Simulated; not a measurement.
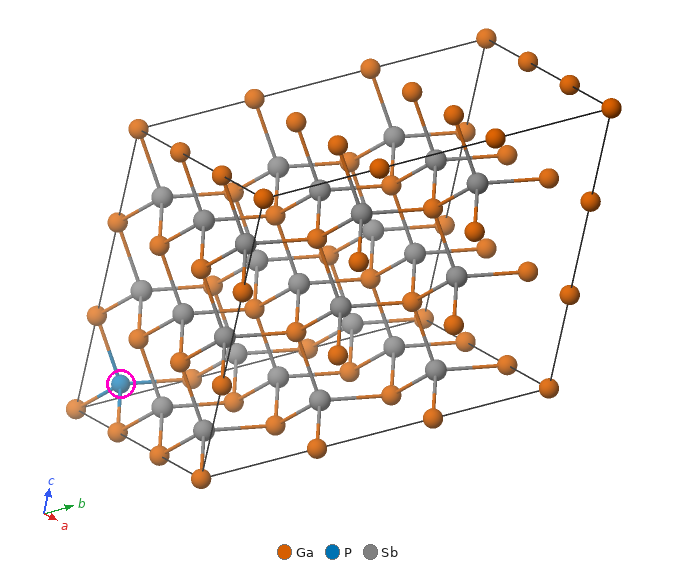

View slightly off an axis, drawn as a ball-and-stick model. The simulation cell is drawn as a box.

Cell constants: a = 12.978 Å, b = 12.978 Å, c = 12.978 Å, α = 60.00°, β = 60.00°, γ = 60.00°.

Sticks join Ga–P up to 2.98 Å, Ga–Sb up to 3.34 Å (cut-off distances).

The composition is Ga27Sb26P.

Question: What are the crystal system and the lattice centring?

Answer: Face-centred cubic.

Question: Look at the ringed atom: what is it and what does it bond to?

Answer: It is the only phosphorus atom in the cell, bonded to four Ga in a tetrahedral arrangement at about 2.6 Å.

Question: What is the coordination of Sb?

Answer: Four Ga in a tetrahedral arrangement at about 2.6 Å.

Question: What kind of network do the bonds form?

Answer: The bonds build a three-dimensional framework.

The initial geometry was a structure as deposited in the Crystallography Open Database, repeated into a supercell with a point defect put in. Earlier steps of the study may have refined or changed the cell and positions. It was run through an electronic-structure code as a DFT input.

At this level of theory the cell isn't at rest (force components up to 0.7 eV/Å), so its distances can differ from those at equilibrium, the more so the softer the solid.

Cost: a run of the calculation behind this (54 atoms in its input) took 83 s of wall time on 4 threads of Arm Neoverse V2, with a peak memory of 5.1 GiB. Command: `dft run input.yaml --threads 4 --pin off --max-ram 8192MiB --backend cpu --events-out ev --progress --plain --runs-dir out`. The host was shared, so the time is rough. The program was a development build.
